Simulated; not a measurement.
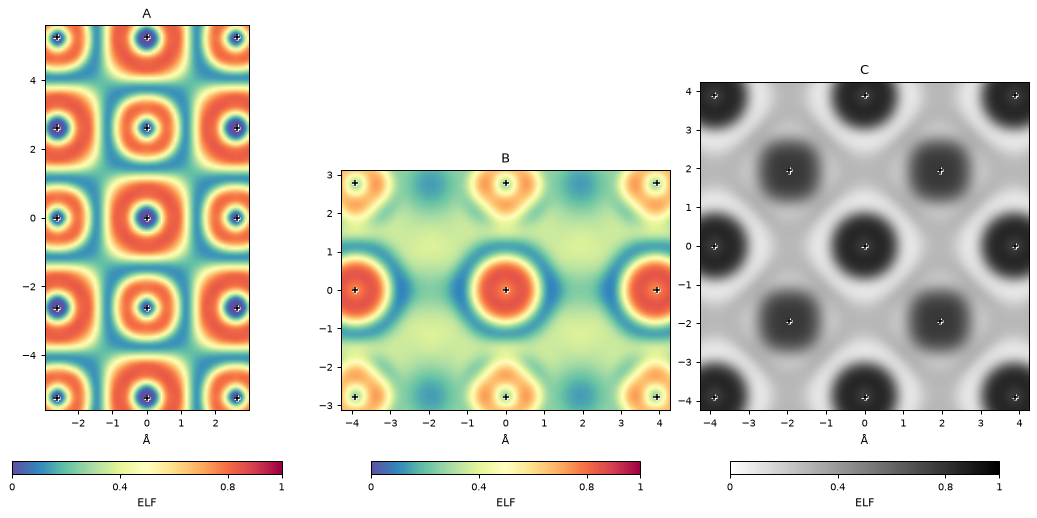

The electron localisation function of 3 systems, each on a plane through atoms (crosses mark nuclei in the plane).

Method: DFT PBEsol, scalar-relativistic, plane waves, PAW.

System 1: HfIr3, the (110) plane of the conventional cell. Space group Pm-3m; computed without spin polarisation.

System 2: HfRh3, the (100) plane of the conventional cell. Space group Pm-3m; computed without spin polarisation.

```xyz
4
Lattice="3.8975 0.0000 0.0000 0.0000 3.8975 0.0000 0.0000 0.0000 3.8975" Properties=species:S:1:pos:R:3 pbc="T T T"
Hf    0.0000    0.0000    0.0000
Rh    0.0000    1.9487    1.9487
Rh    1.9487    0.0000    1.9487
Rh    1.9487    1.9487    0.0000
```

System 3: ZrS, the (001) plane of the conventional cell. Space group Fm-3m; computed pressure about −6 GPa in this cell.

```
Zr S
1.0
     5.25000    0.00000    0.00000
     0.00000    5.25000    0.00000
     0.00000    0.00000    5.25000
Zr S
4 4
Direct
  0.00000 0.50000 0.50000
  0.50000 0.00000 0.50000
  0.50000 0.50000 0.00000
  0.00000 0.00000 0.00000
  0.50000 0.00000 0.00000
  0.00000 0.50000 0.00000
  0.00000 0.00000 0.50000
  0.50000 0.50000 0.50000
```

Q: Which map belongs to which system?

A: Panel A is system 3, ZrS: the plane holds Zr and S. Zr–S (2.62 Å): the ELF peaks at about 0.85 in the valence shell of S, 0.9 Å from its nucleus, and is about 0.25 at the midpoint: no shared electron pair shows on this line. Panel B is system 1, HfIr3: the plane holds Hf and Ir. Hf–Ir (2.77 Å): the ELF is about 0.30 at the midpoint; no shared electron pair shows on this line. Panel C is system 2, HfRh3: the plane holds Hf and Rh. Hf–Rh (2.76 Å): the ELF is about 0.25 at the midpoint: no localised pair shows between them.

Wall-clock times: PBEsol single point (8 atoms), 33 s on one thread of Arm Neoverse V1; PBEsol cell relaxation (2 runs, 4 atoms), 50 to 57 s each on one thread of Arm Neoverse V2. Launch command of the longest: `dft run input.yaml --threads 1 --pin off --max-ram 3072MiB --backend cpu --events-out ev --progress --plain --runs-dir out`. The times give a sense of scale, and aren't a controlled comparison. The hosts were shared, so the times are rough. The program was a development build.
